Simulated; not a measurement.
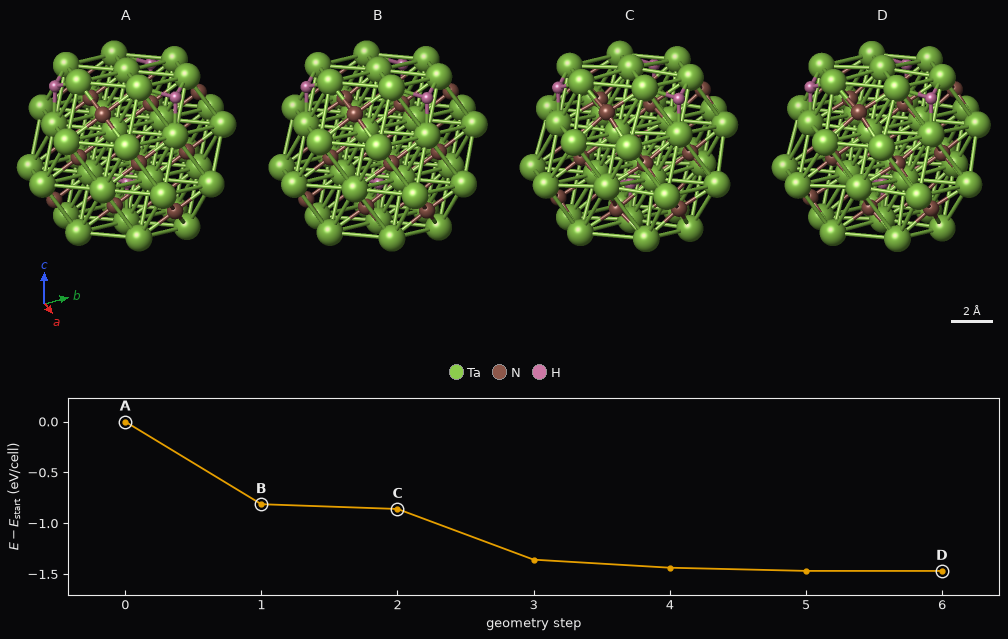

Frames of a relaxation of a defect cell of composition Ta8HN8, marked on the history of the run. The picture is a ball-and-stick view of the atoms within 5.0 Å of the atom that moves most (axes of the larger cell on standard axes (3 times the calculation's cell)), seen slightly off an axis.

Case: H interstitial, charge +0, atoms relaxed.

Level of theory: DFT PBE, scalar-relativistic, plane waves, PAW. Settings: plane-wave cutoff 420 eV; k-point mesh 5 × 5 × 5; occupations gaussian; smearing width 0.1 eV; no spin polarisation; atoms relaxed in a fixed cell; force threshold 0.02 eV/Å; at most 60 steps.

Describe the path.

Answer. The atom that moves furthest is an N atom (0.18 Å along +c). By element the largest moves are N 0.18 Å, Ta 0.13 Å, H 0.05 Å. The cell stays as it was. Among the contacts that change: Ta–Ta 3.123 → 2.909 Å, Ta–Ta 3.123 → 3.337 Å, Ta–Ta 3.123 → 3.267 Å, Ta–Ta 3.123 → 2.980 Å. Bond angles that change, for instance: Ta–N–Ta 180.0° → 167.8°, Ta–N–Ta 180.0° → 169.9°, Ta–N–Ta 90.0° → 99.0°. The energy falls by 1.468 eV per cell of the calculation in 6 geometry steps. Largest force component: 1.3 eV/Å at the start, 0.0086 eV/Å at the end. The run took 3.7 min on 4 threads of Arm Neoverse V1, on a shared host, peak memory 1.1 GiB. From step 0 to 1: an N atom moves most (0.12 Å), energy −0.812 eV per cell of the calculation. From step 1 to 2: an N atom moves most (0.20 Å), energy −47.0 meV per cell of the calculation. From step 2 to 6: an N atom moves most (0.13 Å), energy −0.609 eV per cell of the calculation.

| step | E − E(0), meV/atom | largest force component, eV/Å |
| --- | --- | --- |
| 0 | 0.00 | 1.2928 |
| 1 | -47.76 | 0.6077 |
| 2 | -50.53 | 1.3585 |
| 3 | -79.84 | 0.4087 |
| 4 | -84.50 | 0.2607 |
| 5 | -86.35 | 0.0286 |
| 6 | -86.37 | 0.0086 |

Limits of the set-up: the cell has an odd number of electrons but was run without spin polarisation; the periodic images lie only 6.2 Å apart, so the values are limited by the cell's size.
